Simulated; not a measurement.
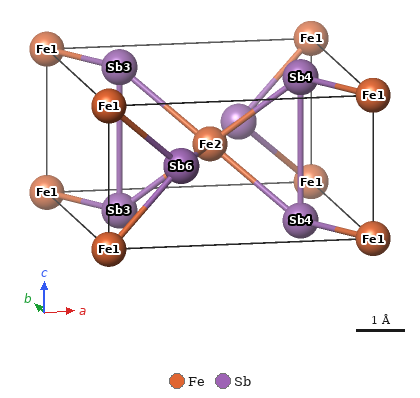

Fig. 1: The structure (ball-and-stick view of the cell of the calculation, seen slightly off an axis; atoms are numbered from 1 in the order of the input). Near neighbours in the crystal (not all of them lie inside the picture): Fe has 6 Sb at 2.51 to 2.53 Å; Sb has 3 Fe at 2.51 to 2.53 Å and 3 Sb at 2.88 to 3.10 Å.

FeSb2: band-structure calculation

FeSb2 (Pnnm, 6 atoms in the cell), computed with DFT LDA, scalar-relativistic, plane waves, PAW, no spin polarisation.

The structure derives from an entry of the Crystallography Open Database. Figures and captions count atoms from 1; the log counts them from 0 in places.

Log
```
scf.n_extra_bands = 23 over 46 filled bands (N_el = 92.0): the run solves 69 bands
Engine: dft, aarch64-unknown-linux-gnu
Pseudopotentials: kind: paw
Pseudopotential: Fe, paw, valence charge 16, recommended cutoff 420 eV (normal), Fe.paw
Pseudopotential: Sb, paw, valence charge 15, recommended cutoff 420 eV (normal), Sb.paw
Functional definition: SPW92
  exchange = slater_x
  correlation = pw_c
Crystal: 6 atoms, lattice volume = 113.088 Å³
Basis set: ecut = 420 eV, 2201 PW (Γ)
Bands: 69, of which v1, the nominal top of the filled ones, is band 46 counted from 1 (45 counted from 0)
Symmetry: 8 space group operations
Space group: Pnnm (ITA 58), of the structure as read, at distance tolerance 4.8e-5 Å
k-points: 140 of 576
Non-local potential: Fe, projectors of the file, l = 0: 3, l = 1: 2, l = 2: 3, l = 3: 1
Non-local potential: Sb, projectors of the file, l = 0: 2, l = 1: 2, l = 2: 2, l = 3: 2
PAW form: soft (Blöchl's): semilocal exchange-correlation on the pseudo side does not see the compensation charge
PAW frozen core: Fe, regenerated for the run's functional, and the local potential with it (the file was generated under x = pbe(κ = 0.804, μ = 0.2195149727645171), c = pbe(β = 0.06672455060314922))
PAW frozen core: Sb, regenerated for the run's functional, and the local potential with it (the file was generated under x = pbe(κ = 0.804, μ = 0.2195149727645171), c = pbe(β = 0.06672455060314922))
PAW one-centre angular grid: Fe, 590 points (default); XC on 64 Gauss nodes
PAW one-centre angular grid: Sb, 590 points (default); XC on 64 Gauss nodes
Initial density: superposition of atomic densities (neutral atoms: chi_scale 0, normalization atom), corrected by the library's trained network
Initial wavefunctions: pseudopotential atomic-orbital guess
Functional: x = slater, c = lda
SCF iter   1: F=—  HF=-34184.000796 eV  |F-HF|=—  |Δ(HF+E_count)|=         —  Δρ=1.42e-2  dr2=1.29e-1  ethr=1.77e-3  ⟨swp⟩=5.9  Hψ=39254  notcnv=0  defer=1344
preconditioner: auto → Kerker (q_TF=auto, 2.636 Å⁻¹)  [metal: Δε(μ)=0.021 eV  Ē_g=24.427 eV  σ=0.050 eV  W_gap=0.22  n_scr=38 (ndim 8)  ℏωp=30.4 eV  f_vac=0.000  D(μ)=0.57/eV (n_scr^D=0)]
SCF iter   2: F=—  HF=-34183.981948 eV  |F-HF|=—  |Δ(HF+E_count)|=   1.88e-2  Δρ=6.40e-3  dr2=3.06e-2  ethr=1.40e-4  ⟨swp⟩=2.0  Hψ=12321  notcnv=0  defer=2115
SCF iter   3: F=—  HF=-34183.976754 eV  |F-HF|=—  |Δ(HF+E_count)|=   5.19e-3  Δρ=1.10e-3  dr2=1.43e-3  ethr=3.32e-5  ⟨swp⟩=1.7  Hψ=7852  notcnv=0  defer=2115
SCF iter   4: F=—  HF=-34183.976390 eV  |F-HF|=—  |Δ(HF+E_count)|=   3.64e-4  Δρ=4.50e-4  dr2=1.38e-4  ethr=1.56e-6  ⟨swp⟩=2.0  Hψ=9982  notcnv=0  defer=2115
SCF iter   5: F=—  HF=-34183.976342 eV  |F-HF|=—  |Δ(HF+E_count)|=   4.81e-5  Δρ=2.64e-4  dr2=3.07e-5  ethr=1.50e-7  ⟨swp⟩=2.5  Hψ=11650  notcnv=0  defer=2115
SCF iter   6: F=—  HF=-34183.976327 eV  |F-HF|=—  |Δ(HF+E_count)|=   1.48e-5  Δρ=3.87e-5  dr2=1.61e-6  ethr=3.33e-8  ⟨swp⟩=2.4  Hψ=11123  notcnv=0  defer=2115
SCF iter   7: F=—  HF=-34183.976327 eV  |F-HF|=—  |Δ(HF+E_count)|=   1.98e-7  Δρ=2.58e-5  dr2=5.39e-7  ethr=1.75e-9  ⟨swp⟩=2.0  Hψ=13927  notcnv=0  defer=2115
SCF iter   8: F=-34183.976327 eV  HF=-34183.976327 eV  |F-HF|=1.50e-8  |Δ(HF+E_count)|=   7.24e-8  Δρ=4.91e-6  dr2=3.08e-8  ethr=1.09e-10  ⟨swp⟩=12.2  Hψ=58112  notcnv=0
SCF 1 converged in 8 iterations: F = -34183.976327 eV  dr2 = 3.08e-8
  greatest PAW one-centre occupation: 1.002 electrons in one spin orbital (limit 2), on the Fe atom at site 0 (counted from 0), in its partial waves of l = 1
```

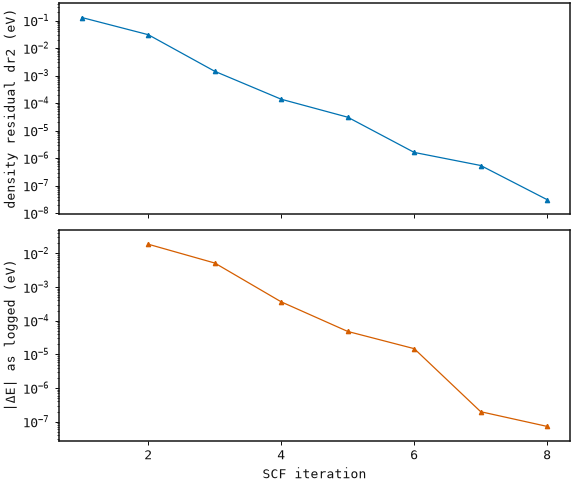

Fig. 2: Convergence of the self-consistent field: density residual dr2 and size of the energy change against the SCF iteration. The residual falls at every step.

```
NSCF: frozen V_eff on 172 k-points
NSCF: frozen V_eff on 350 k-points
SCF converged after 8 iterations
Free energy (F): -34183.976327 eV
Harris-Foulkes:  -34183.976327 eV  (|F-HF|=1.50e-8)
Internal energy: -34183.974635 eV  (E = F + TS)
E sigma→0 (E₀):  -34183.975481 eV
Entropy (-TS):   -0.001692 eV (-0.282 meV/atom)
Fermi energy:    14.469640 eV
--- Per-component energies (eV) ---
  E_band       = -918.358313
  E_kinetic    = 1559.046962
  E_local      = -10683.566411  (includes V_loc(G=0)·N_el)
  E_nonlocal   = 1913.249958
  E_hartree    = 4793.194278
  E_xc         = -794.051960
  E_vxc        = -703.588794  (∫ρ·V_xc dr)
  E_paw        = -20324.136058  (= ΣΔE_a)
  E_vpaw       = -2589.879656  (= ΣTr[D̂ρ^β])
  E_aug_tail   = 0.001621  (compensation charges beyond the density's cutoff)
  E_ewald      = -10650.751389
  E_core_change = 3.038365  (= ΣΔE_core)
  E_smearing   = -0.001692  (= −TS)
  E_closure    = -0.000000  (closes the sum)
  Σ components = -34183.976327   (vs F -34183.976327, Δ=0.00e0)
--- Forces (eV/Å), atoms counted from 1 ---
  atom   1  Fe    -0.00000000     0.00000000     0.00000000
  atom   2  Fe     0.00000000     0.00000000     0.00000000
  atom   3  Sb     0.00337001     0.00094479     0.00000000
  atom   4  Sb    -0.00337001    -0.00094479     0.00000000
  atom   5  Sb     0.00337001    -0.00094479     0.00000000
  atom   6  Sb    -0.00337001     0.00094479     0.00000000
  max |Σ_I F_I| component: 0.00e0 eV/Å
--- Stress (GPa, compression-positive) ---
        0.007448       0.000000       0.000000
        0.000000       0.011873       0.000000
        0.000000       0.000000      -0.040044
  P = ⅓ Tr σ = -0.0069 GPa (-0.069 kbar)
--- Band table (eV; the first three rows and the last of 140) ---
  k-point 0: bands = ["-71.1339", "-71.1338", "-37.8006", "-37.8004", "-37.7036", "-37.7036", "-37.3912", "-37.3912", "-14.2980", "-14.2859", "-14.2157", "-14.2123", "-14.1642", "-14.1374", "-14.1175", "-14.1099", "-14.1007", "-14.0980", "-14.0903", "-14.0767", "-14.0752", "-14.0713", "-14.0576", "-14.0522", "-14.0457", "-14.0132", "-14.0131", "-13.9885", "1.3802", "4.3347", "4.5781", "5.0331", "8.2750", "9.3557", "10.6536", "11.3741", "11.4233", "12.2907", "12.9060", "13.2813", "13.2917", "13.2970", "13.8242", "14.1083", "14.1375", "14.2243", "15.6223", "16.9099", "18.4532", "18.9498", "19.0226", "19.9654", "20.6727", "20.9747", "21.3159", "22.1287", "22.9471", "24.2245", "24.2276", "24.8563", "24.9637", "25.2602", "25.4089", "25.6430", "25.9145", "25.9988", "26.3291", "27.2353", "27.5993"]
  k-point 1: bands = ["-71.1338", "-71.1337", "-37.8024", "-37.8022", "-37.7035", "-37.7034", "-37.3910", "-37.3910", "-14.2883", "-14.2768", "-14.2040", "-14.2007", "-14.1683", "-14.1426", "-14.1202", "-14.1067", "-14.1023", "-14.0977", "-14.0886", "-14.0805", "-14.0788", "-14.0722", "-14.0606", "-14.0571", "-14.0445", "-14.0128", "-14.0119", "-13.9886", "1.4913", "4.4310", "4.6744", "5.1228", "8.3970", "9.4515", "10.6957", "11.4186", "11.5102", "12.3406", "12.8312", "13.2762", "13.2810", "13.2985", "13.8128", "14.0341", "14.0917", "14.2167", "15.5734", "16.1334", "18.3979", "18.5478", "19.1461", "19.4947", "19.9503", "20.1415", "20.8240", "22.5639", "23.2253", "24.1532", "24.4447", "24.7167", "25.0369", "25.4133", "25.4631", "25.5661", "26.1009", "26.1889", "26.6397", "26.7705", "27.0969"]
  k-point 2: bands = ["-71.1335", "-71.1334", "-37.8072", "-37.8070", "-37.7030", "-37.7030", "-37.3906", "-37.3906", "-14.2629", "-14.2531", "-14.1787", "-14.1721", "-14.1691", "-14.1559", "-14.1276", "-14.1124", "-14.0975", "-14.0905", "-14.0903", "-14.0874", "-14.0857", "-14.0778", "-14.0699", "-14.0660", "-14.0413", "-14.0126", "-14.0088", "-13.9888", "1.8236", "4.7123", "4.9610", "5.3887", "8.7578", "9.7298", "10.7982", "11.5314", "11.7432", "12.3741", "12.4865", "13.2289", "13.2384", "13.2681", "13.7648", "13.8271", "13.9613", "14.1688", "14.8278", "15.7039", "17.0962", "17.6124", "18.3087", "19.2181", "19.2678", "19.4515", "21.1192", "21.1821", "23.0003", "24.0339", "24.1132", "24.1858", "24.2814", "24.9427", "25.7038", "25.7590", "26.3606", "26.4119", "26.6523", "27.2559", "28.0707"]
  k-point 139: bands = ["-71.1322", "-71.1322", "-37.8269", "-37.8269", "-37.7012", "-37.7012", "-37.3889", "-37.3889", "-14.2125", "-14.2125", "-14.1810", "-14.1810", "-14.1615", "-14.1615", "-14.1305", "-14.1305", "-14.1206", "-14.1206", "-14.0699", "-14.0699", "-14.0386", "-14.0386", "-14.0256", "-14.0256", "-14.0172", "-14.0172", "-14.0015", "-14.0015", "5.5038", "5.5038", "6.7953", "6.7953", "8.8866", "8.8866", "9.0669", "9.0669", "12.1710", "12.1710", "12.3006", "12.3006", "13.3574", "13.3574", "13.5087", "13.5087", "14.6523", "14.6523", "14.6677", "14.6677", "16.6765", "16.6765", "17.5581", "17.5581", "18.0952", "18.0952", "19.9574", "19.9574", "20.2524", "20.2524", "21.2060", "21.2060", "21.2511", "21.2511", "26.2391", "26.2391", "26.4666", "26.4666", "26.8945", "26.8945", "27.8755"]
--- Löwdin populations: 6 sites ---
  site symbol       q [e]
     0     Fe     15.8808
     1     Fe     15.8808
     2     Sb     14.9218
     3     Sb     14.9218
     4     Sb     14.9218
     5     Sb     14.9218
  spilling = 0.005993 (of n_electrons = 92.000000)
--- Bader charges: 6 sites ---
  site symbol  charge [e]  shift [e]
     0     Fe     -0.1751     0.0041
     1     Fe     -0.1751     0.0041
     2     Sb      0.0876     0.0021
     3     Sb      0.0875     0.0021
     4     Sb      0.0876     0.0021
     5     Sb      0.0876     0.0021
  estimated error of the sums over rays = 4.8e-4 e
```

File bader_charges.tsv
```
# site	symbol	x_ang	y_ang	z_ang	partial_charge_e	electrons	volume_ang3	relative_density_drop	shared_charge_e	partial_wave_shift_e
# quadrature_error_electrons = 4.8e-4
0	Fe	0.0000	0.0000	0.0000	-0.17512	26.17512	12.95	-	-0.17512	0.00411
1	Fe	2.8629	3.1882	1.5487	-0.17512	26.17512	12.95	-	-0.17512	0.00411
2	Sb	1.0962	4.1222	0.0000	0.08757	50.91243	21.80	-	0.08757	0.00205
3	Sb	4.6295	2.2543	0.0000	0.08754	50.91246	21.80	-	0.08754	0.00205
4	Sb	3.9591	5.4425	1.5487	0.08757	50.91243	21.80	-	0.08757	0.00205
5	Sb	1.7666	0.9340	1.5487	0.08756	50.91244	21.80	-	0.08756	0.00205
```

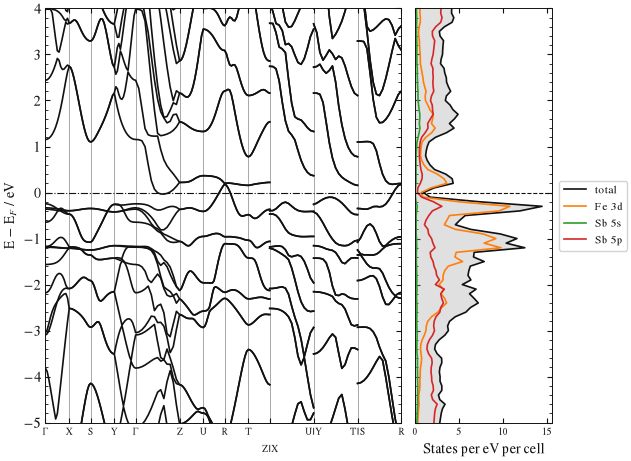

Fig. 3: Band structure along Γ–X–S–Y–Γ–Z–U–R–T–Z|X–U|Y–T|S–R and density of states (projected on Löwdin-orthogonalised atomic shells), with energies from the Fermi level. Bands cross the Fermi level: a metal at this level of theory.

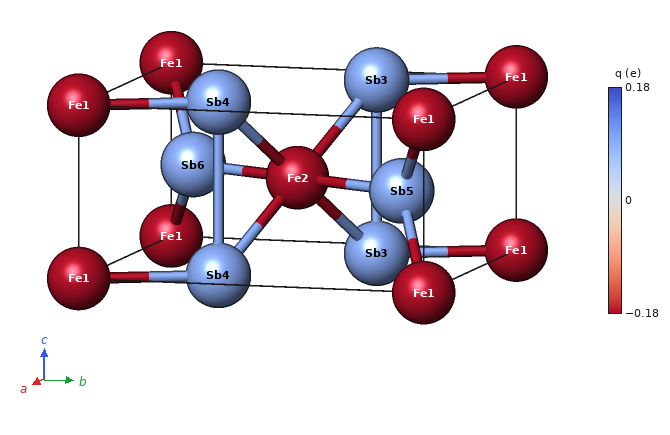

Fig. 4: Bader charges, as the colour of each atom (ball-and-stick view of the cell of the calculation, seen slightly off an axis; atoms are numbered from 1 in the order of the input). By element: Fe −0.18 and Sb +0.09 e.

The run was set up as follows.

Input
```yaml
crystal:
  lattice:
    - [5.7257326639, 0.0, 0.0]
    - [0.0, 6.3764230632, 0.0]
    - [0.0, 0.0, 3.0974878923]
  atoms:
    - { symbol: Fe, position: [0.0, 0.0, 0.0] }
    - { symbol: Fe, position: [0.5, 0.5, 0.5] }
    - { symbol: Sb, position: [0.1914574063, 0.6464704546, 0.0] }
    - { symbol: Sb, position: [0.8085425937, 0.3535295454, 0.0] }
    - { symbol: Sb, position: [0.6914574063, 0.8535295454, 0.5] }
    - { symbol: Sb, position: [0.3085425937, 0.1464704546, 0.5] }
basis:
  ecutwfc: 420
  ecutrho_ratio: 4
kpoints:
  mp_grid: { grid: [8, 6, 12] }
  band_path:
    path:
      - [[0.0, 0.0, 0.0], [0.5, 0.0, 0.0], [0.5, 0.5, 0.0], [0.0, 0.5, 0.0], [0.0, 0.0, 0.0], [0.0, 0.0, 0.5], [0.5, 0.0, 0.5], [0.5, 0.5, 0.5], [0.0, 0.5, 0.5], [0.0, 0.0, 0.5]]
      - [[0.5, 0.0, 0.0], [0.5, 0.0, 0.5]]
      - [[0.0, 0.5, 0.0], [0.0, 0.5, 0.5]]
      - [[0.5, 0.5, 0.0], [0.5, 0.5, 0.5]]
    npoints: 14
hamiltonian:
  xc: lda
scf:
  occupations: { method: gaussian, width: 0.05 }
  n_extra_bands: 23
output:
  forces: true
  stress: true
  eigenvalues: true
  populations: true
  dos: { projected: true, de: 0.02, nscf_kmesh: { grid: [12, 9, 18] } }
  bader: true
```

Command:
```bash
dft run input.yaml --threads 4 --pin off --max-ram 10240MiB --backend cpu --events-out ev --progress --plain --runs-dir out
```

Summary

- outcome: converged
- space group (tolerance 0.01 Å): Pnnm (58)
- electrons treated: 92
- free energy: −34183.9763 eV
- Fermi energy: 14.470 eV
- gap on the k-point mesh: none (metallic)
- pressure: −0.01 GPa
- largest force (length of the vector): 0.003 eV/Å
- hardware: 4 threads of Arm Neoverse V2, 112 GiB of memory available, shared host
- wall time: 72 s (CPU time 4.8 min)
- peak memory: 1.7 GiB

Notes

The run has no spin polarisation, so a magnetic state may lie lower.
